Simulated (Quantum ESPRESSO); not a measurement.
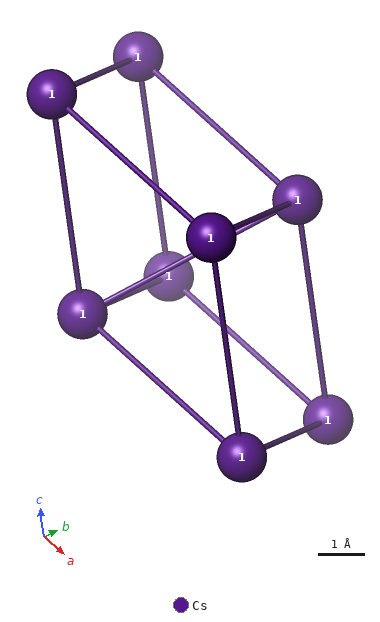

**Figure 1.** The input geometry (ball-and-stick view of the cell of the calculation, seen slightly off an axis; atoms are numbered from 1 in the order of the input). Near neighbours in the crystal (not all of them lie inside the picture): Cs has 8 Cs at 5.31 to 5.50 Å.

# Cs: density-of-states run (part 1 of 2)

System: Cs (P-1, 1 atom in the cell).
Method: Kohn-Sham DFT of a periodic cell, RPBE, SG15 PBE 1.2, spin-polarised (Quantum ESPRESSO 7.5).

The structure derives from a Materials Project entry.

### Input file
```
&CONTROL
  calculation = 'scf'
  prefix = 'pwscf'
  outdir = './tmp'
  pseudo_dir = './pseudo'
  tprnfor = .true.
  tstress = .true.
  disk_io = 'low'
/
&SYSTEM
  ibrav = 0
  nat = 1
  ntyp = 1
  ecutwfc = 50
  nbnd = 13
  input_dft = 'rpbe'
  occupations = 'smearing'
  smearing = 'mp'
  degauss = 0.00367493
  nspin = 2
  starting_magnetization(1) = 0.0556
/
&ELECTRONS
  conv_thr = 2d-10
  electron_maxstep = 120
  mixing_beta = 0.3
/
ATOMIC_SPECIES
Cs   132.9055 Cs_ONCV_PBE-1.2.upf
CELL_PARAMETERS angstrom
  -3.1545390000    3.0706060000    3.1062910000
   3.1132880000   -3.1933750000    3.1878090000
   3.1284540000    3.1672900000   -3.2290610000
ATOMIC_POSITIONS crystal
Cs     0.0033180000    0.0054880000    0.0092680000
K_POINTS automatic
5 5 5 0 0 0
```

### File nscf.in
```
&CONTROL
  calculation = 'nscf'
  prefix = 'pwscf'
  outdir = './tmp'
  pseudo_dir = './pseudo'
  disk_io = 'low'
/
&SYSTEM
  ibrav = 0
  nat = 1
  ntyp = 1
  ecutwfc = 50
  nbnd = 13
  input_dft = 'rpbe'
  occupations = 'tetrahedra_opt'
  nspin = 2
  starting_magnetization(1) = 0.0556
/
&ELECTRONS
  conv_thr = 1d-08
  electron_maxstep = 120
  mixing_beta = 0.3
/
ATOMIC_SPECIES
Cs   132.9055 Cs_ONCV_PBE-1.2.upf
CELL_PARAMETERS angstrom
  -3.1545390000    3.0706060000    3.1062910000
   3.1132880000   -3.1933750000    3.1878090000
   3.1284540000    3.1672900000   -3.2290610000
ATOMIC_POSITIONS crystal
Cs     0.0033180000    0.0054880000    0.0092680000
K_POINTS automatic
8 8 8 0 0 0
```

### File dos.in
```
&DOS
  prefix = 'pwscf'
  outdir = './tmp'
  fildos = 'dos.dat'
  Emin = -13
  Emax = 12
  DeltaE = 0.05
/
```

Hardware: 1 thread of Arm Neoverse V2, 24 GiB of memory available, shared host.

Launched with:
```bash
OMP_NUM_THREADS=1 pw.x -in pw.in > pw.out
OMP_NUM_THREADS=1 pw.x -in nscf.in > nscf.out
OMP_NUM_THREADS=1 dos.x -in dos.in > dos.out
```

### Output
```
This program is part of the open-source Quantum ESPRESSO suite
     for quantum simulation of materials; please cite
         "P. Giannozzi et al., J. Phys.:Condens. Matter 21 395502 (2009);
         "P. Giannozzi et al., J. Phys.:Condens. Matter 29 465901 (2017);
         "P. Giannozzi et al., J. Chem. Phys. 152 154105 (2020);
          URL
     in publications or presentations arising from this work. More details at

     IMPORTANT: XC functional enforced from input :
     Exchange-correlation= RPBE
                           (   1   4  44   4   0   0   0)
     Any further DFT definition will be discarded
     Please, verify this is what you really want

     G-vector sticks info
     --------------------
     sticks:   dense  smooth     PW     G-vecs:    dense   smooth      PW
     Sum        1581    1581    479                39497    39497    6689

     Using Slab Decomposition

     bravais-lattice index     =            0
     lattice parameter (alat)  =      10.1815  a.u.
     unit-cell volume          =     826.5146 (a.u.)^3
     number of atoms/cell      =            1
     number of atomic types    =            1
     number of electrons       =         9.00
     number of Kohn-Sham states=           13
     kinetic-energy cutoff     =      50.0000  Ry
     charge density cutoff     =     200.0000  Ry
     scf convergence threshold =      2.0E-10
     mixing beta               =       0.3000
     number of iterations used =            8  plain     mixing
     Exchange-correlation= RPBE
                           (   1   4  44   4   0   0   0)

     celldm(1)=  10.181535  celldm(2)=   0.000000  celldm(3)=   0.000000
     celldm(4)=   0.000000  celldm(5)=   0.000000  celldm(6)=   0.000000

     crystal axes: (cart. coord. in units of alat)
               a(1) = (  -0.585493   0.569914   0.576538 )
               a(2) = (   0.577836  -0.592701   0.591668 )
               a(3) = (   0.580651   0.587859  -0.599324 )

     reciprocal axes: (cart. coord. in units 2 pi/alat)
               b(1) = (  0.009453  0.880953  0.873259 )
               b(2) = (  0.868978  0.020601  0.862111 )
               b(3) = (  0.866970  0.867797  0.022609 )

     PseudoPot. # 1 for Cs read from file:
     Cs_ONCV_PBE-1.2.upf
     Pseudo is Norm-conserving, Zval =  9.0
     Generated using ONCVPSP code by D. R. Hamann
     Using radial grid of  602 points,  6 beta functions with:
                l(1) =   0
                l(2) =   0
                l(3) =   1
                l(4) =   1
                l(5) =   2
                l(6) =   2

     atomic species   valence    mass     pseudopotential
     Cs                9.00   132.90550     Cs( 1.00)

     Starting magnetic structure
     atomic species   magnetization
     Cs              0.056

     No symmetry found

   Cartesian axes

     site n.     atom                  positions (alat units)
         1        Cs     tau(   1) = (   0.0066100   0.0040865  -0.0003945  )

     number of k points=    63  Methfessel-Paxton smearing, width (Ry)=  0.0037
                       cart. coord. in units 2pi/alat
        k(    1) = (   0.0000000   0.0000000   0.0000000), wk =   0.0080000
        k(    2) = (   0.1733941   0.1735594   0.0045218), wk =   0.0160000
        k(    3) = (   0.3467882   0.3471188   0.0090435), wk =   0.0160000
        k(    4) = (   0.1737956   0.0041203   0.1724222), wk =   0.0160000
        k(    5) = (   0.3471897   0.1776796   0.1769439), wk =   0.0160000
        k(    6) = (   0.5205838   0.3512390   0.1814657), wk =   0.0160000
        k(    7) = (  -0.1729925  -0.3429985   0.1633787), wk =   0.0160000
        k(    8) = (   0.0004016  -0.1694391   0.1679004), wk =   0.0160000
        k(    9) = (   0.3475913   0.0082405   0.3448443), wk =   0.0160000
        k(   10) = (   0.5209854   0.1817999   0.3493661), wk =   0.0160000
        k(   11) = (   0.6943794   0.3553593   0.3538879), wk =   0.0160000
        k(   12) = (   0.0008031  -0.3388783   0.3358008), wk =   0.0160000
        k(   13) = (   0.1741972  -0.1653189   0.3403226), wk =   0.0160000
        k(   14) = (   0.0018906   0.1761906   0.1746518), wk =   0.0160000
        k(   15) = (   0.1752847   0.3497500   0.1791736), wk =   0.0160000
        k(   16) = (   0.3486788   0.5233094   0.1836953), wk =   0.0160000
        k(   17) = (  -0.3448976  -0.1709282   0.1656083), wk =   0.0160000
        k(   18) = (  -0.1715035   0.0026312   0.1701301), wk =   0.0160000
        k(   19) = (   0.1756862   0.1803109   0.3470740), wk =   0.0160000
        k(   20) = (   0.3490803   0.3538702   0.3515957), wk =   0.0160000
        k(   21) = (   0.5224744   0.5274296   0.3561175), wk =   0.0160000
        k(   22) = (  -0.1711019  -0.1668079   0.3380305), wk =   0.0160000
        k(   23) = (   0.0022922   0.0067515   0.3425522), wk =   0.0160000
        k(   24) = (   0.3494819   0.1844311   0.5194962), wk =   0.0160000
        k(   25) = (   0.5228760   0.3579905   0.5240179), wk =   0.0160000
        k(   26) = (   0.6962700   0.5315499   0.5285397), wk =   0.0160000
        k(   27) = (   0.0026937  -0.1626877   0.5104526), wk =   0.0160000
        k(   28) = (   0.1760878   0.0108717   0.5149744), wk =   0.0160000
        k(   29) = (  -0.3457007   0.1679501  -0.1701925), wk =   0.0160000
        k(   30) = (  -0.1723066   0.3415095  -0.1656708), wk =   0.0160000
        k(   31) = (   0.0010875   0.5150689  -0.1611490), wk =   0.0160000
        k(   32) = (  -0.6924888  -0.1791687  -0.1792360), wk =   0.0160000
        k(   33) = (  -0.5190947  -0.0056093  -0.1747143), wk =   0.0160000
        k(   34) = (  -0.1719050   0.1720703   0.0022297), wk =   0.0160000
        k(   35) = (   0.0014890   0.3456297   0.0067514), wk =   0.0160000
        k(   36) = (   0.1748831   0.5191891   0.0112732), wk =   0.0160000
        k(   37) = (  -0.5186932  -0.1750484  -0.0068139), wk =   0.0160000
        k(   38) = (  -0.3452991  -0.0014890  -0.0022921), wk =   0.0160000
        k(   39) = (   0.0037812   0.3523812   0.3493036), wk =   0.0160000
        k(   40) = (   0.1771753   0.5259406   0.3538254), wk =   0.0160000
        k(   41) = (   0.3505694   0.6995000   0.3583472), wk =   0.0160000
        k(   42) = (  -0.3430070   0.0052624   0.3402601), wk =   0.0160000
        k(   43) = (  -0.1696129   0.1788218   0.3447819), wk =   0.0160000
        k(   44) = (   0.1775768   0.3565014   0.5217258), wk =   0.0160000
        k(   45) = (   0.3509709   0.5300608   0.5262476), wk =   0.0160000
        k(   46) = (   0.5243650   0.7036202   0.5307693), wk =   0.0160000
        k(   47) = (  -0.1692113   0.0093827   0.5126823), wk =   0.0160000
        k(   48) = (   0.0041828   0.1829421   0.5172040), wk =   0.0160000
        k(   49) = (   0.3513725   0.3606217   0.6941480), wk =   0.0160000
        k(   50) = (   0.5247666   0.5341811   0.6986697), wk =   0.0160000
        k(   51) = (   0.6981606   0.7077405   0.7031915), wk =   0.0160000
        k(   52) = (   0.0045843   0.0135029   0.6851045), wk =   0.0160000
        k(   53) = (   0.1779784   0.1870623   0.6896262), wk =   0.0160000
        k(   54) = (  -0.3438101   0.3441407   0.0044593), wk =   0.0160000
        k(   55) = (  -0.1704160   0.5177001   0.0089811), wk =   0.0160000
        k(   56) = (   0.0029781   0.6912595   0.0135028), wk =   0.0160000
        k(   57) = (  -0.6905982  -0.0029781  -0.0045842), wk =   0.0160000
        k(   58) = (  -0.5172041   0.1705813  -0.0000625), wk =   0.0160000
        k(   59) = (  -0.1700144   0.3482609   0.1768815), wk =   0.0160000
        k(   60) = (   0.0033797   0.5218203   0.1814032), wk =   0.0160000
        k(   61) = (   0.1767737   0.6953797   0.1859250), wk =   0.0160000
        k(   62) = (  -0.5168026   0.0011422   0.1678380), wk =   0.0160000
        k(   63) = (  -0.3434085   0.1747015   0.1723597), wk =   0.0160000

     Dense  grid:    39497 G-vectors     FFT dimensions: (  45,  48,  48)

     Generating pointlists ...
     new r_m :   0.4065 (alat units)  4.1391 (a.u.) for type    1

     Initial potential from superposition of free atoms

     starting charge       8.6098, renormalised to       9.0000

     negative rho (up, down):  2.347E-04 2.100E-04
     Starting wfcs are random

     Self-consistent Calculation

     iteration #  1     ecut=    50.00 Ry     beta= 0.30
     Davidson diagonalization with overlap
     ethr =  1.00E-02,  avg # of iterations =  9.4

     Threshold (ethr) on eigenvalues was too large:
     Diagonalizing with lowered threshold

     Davidson diagonalization with overlap
     ethr =  8.24E-04,  avg # of iterations =  1.5

     total energy              =     -40.44061768 Ry
     estimated scf accuracy    <       0.06494878 Ry

     total magnetization       =     0.12 Bohr mag/cell
     absolute magnetization    =     0.12 Bohr mag/cell

     iteration #  2     ecut=    50.00 Ry     beta= 0.30
     Davidson diagonalization with overlap
     ethr =  7.22E-04,  avg # of iterations =  1.0

     total energy              =     -40.43683892 Ry
     estimated scf accuracy    <       0.01930883 Ry

     total magnetization       =     0.13 Bohr mag/cell
     absolute magnetization    =     0.13 Bohr mag/cell

     iteration #  3     ecut=    50.00 Ry     beta= 0.30
     Davidson diagonalization with overlap
     ethr =  2.15E-04,  avg # of iterations =  3.5

     total energy              =     -40.44160268 Ry
     estimated scf accuracy    <       0.00085247 Ry

     total magnetization       =     0.12 Bohr mag/cell
     absolute magnetization    =     0.12 Bohr mag/cell

     iteration #  4     ecut=    50.00 Ry     beta= 0.30
     Davidson diagonalization with overlap
     ethr =  9.47E-06,  avg # of iterations =  6.7

     total energy              =     -40.44172138 Ry
     estimated scf accuracy    <       0.00002812 Ry

     total magnetization       =     0.12 Bohr mag/cell
     absolute magnetization    =     0.12 Bohr mag/cell

     iteration #  5     ecut=    50.00 Ry     beta= 0.30
     Davidson diagonalization with overlap
     ethr =  3.12E-07,  avg # of iterations =  2.9

     total energy              =     -40.44172870 Ry
     estimated scf accuracy    <       0.00000221 Ry

     total magnetization       =     0.12 Bohr mag/cell
     absolute magnetization    =     0.12 Bohr mag/cell

     iteration #  6     ecut=    50.00 Ry     beta= 0.30
     Davidson diagonalization with overlap
     ethr =  2.46E-08,  avg # of iterations =  2.7
```

Cost: the Quantum ESPRESSO run behind this took 9.3 min on one thread of Arm Neoverse V2. The machine was shared with other jobs.
